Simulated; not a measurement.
Cell and atoms:

```cif
data_structure
_symmetry_space_group_name_H-M 'P 1'
_symmetry_Int_Tables_number 1
_cell_length_a 5.6115
_cell_length_b 5.6115
_cell_length_c 4.4214
_cell_angle_alpha 90.000
_cell_angle_beta 90.000
_cell_angle_gamma 120.000
_cell_volume 120.57
loop_
_atom_site_label
_atom_site_type_symbol
_atom_site_fract_x
_atom_site_fract_y
_atom_site_fract_z
_atom_site_occupancy
Ti1 Ti 0.83021 0.16979 0.25000 1
Ti2 Ti 0.66042 0.83021 0.75000 1
Ti3 Ti 0.83021 0.66042 0.25000 1
Ti4 Ti 0.16979 0.83021 0.75000 1
Ti5 Ti 0.33958 0.16979 0.25000 1
Ti6 Ti 0.16979 0.33958 0.75000 1
Al1 Al 0.33333 0.66667 0.25000 1
Al2 Al 0.66667 0.33333 0.75000 1
```

Before looking at a picture, describe the arrangement of atoms.

It has the composition Ti3Al. Space group P6_3/mmc (No. 194), lattice primitive hexagonal. In the cell are 6 Ti, 2 Al, which makes 2 formula units. The Ti atoms are each bonded to eight Ti and four Al in an anticuboctahedral arrangement (2.75 to 2.86 Å to Ti, 2.72 to 2.81 Å to Al). Al is surrounded by twelve Ti in an anticuboctahedral arrangement at 2.72 to 2.81 Å. The bonds build a three-dimensional framework.

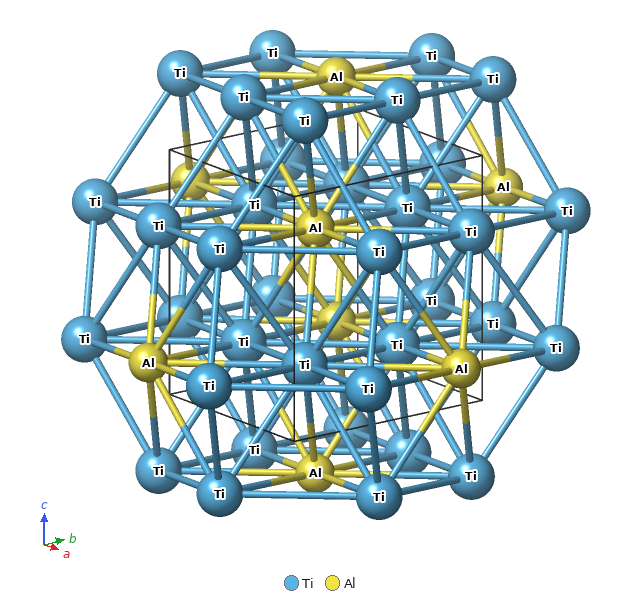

A ball-and-stick rendering, viewed slightly off an axis. The wireframe shows the conventional unit cell. The first bonded neighbours in the surrounding cells are also shown.

It goes back to a structure as deposited in the Crystallography Open Database. The cell was then strained or its atoms displaced on purpose. It went into a calculation with the program.

At this level of theory the run's own cell isn't at rest (compressed, at 14 GPa), so its distances can differ from those at equilibrium, the more so the softer the solid.

Timing: the PBE single point behind this (8 atoms in its input) took 23 s of wall time on 2 threads of Intel Xeon at 2.7 GHz, with a peak memory of 0.68 GiB. The command was `dft run input.yaml --threads 2 --pin off --max-ram 5120MiB --backend cpu --events-out ev --progress --plain --runs-dir out`. The host was shared, so the time is rough. The program was a development build.
